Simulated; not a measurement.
```yaml
crystal:
  lattice:
    - [2.48365, 0.00000, 0.00000]
    - [-1.24182, 2.15090, 0.00000]
    - [0.00000, 0.00000, 4.02620]
  atoms:
    - { symbol: Mn, position: [0.66667, 0.33333, 0.75000] }
    - { symbol: Mn, position: [0.33333, 0.66667, 0.25000] }
```

Space group P6₃/mmc; a cell that goes back to a database of computed crystals (as listed there, or changed since), not necessarily the ambient phase; computed pressure about −20 GPa in this cell; the program warned that a starting moment wasn't kept; spin-polarised, but the moments vanished.

All numbers below come from an electronic-structure code, DFT, LDA, PAW with the program's default frozen-core files, scalar-relativistic.

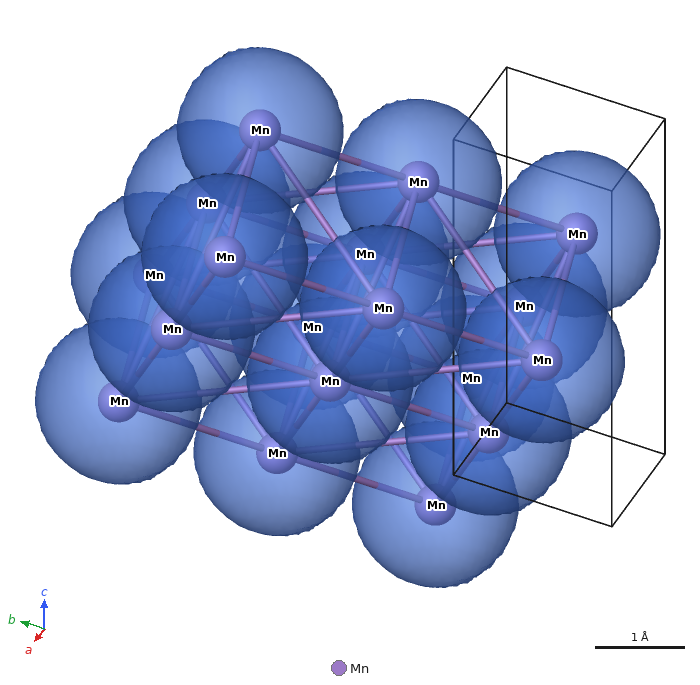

Mn. Isosurface of the valence electron density at 0.6 e/Å³ (blue), seen at an oblique angle. Sticks mark near contacts.

In a PAW calculation such maps are meaningful between the atoms, not at the nuclei.

Q: How is the density connected at this value?

A: At this value the density breaks into separate islands; it holds about 80 % of the electrons treated as valence (semicore included). It bridges none of the near contacts. It is pinched off along the shortest Mn–Mn (2.47 Å) contacts. On the grid the lowest density along these lines, outside the cores, is 0.38 e/Å³ (Mn–Mn, 2.47 Å).

The run behind this (2 atoms in its input) took 5.1 s of wall time on 2 threads of Intel Xeon Platinum 8488C (Sapphire Rapids), with a peak memory of 0.44 GiB. Launch command: `dft run input.yaml --threads 2 --pin off --max-ram 5120MiB --backend cpu --events-out ev --progress --plain --runs-dir out`. The host was shared with other jobs. The program was a development build.
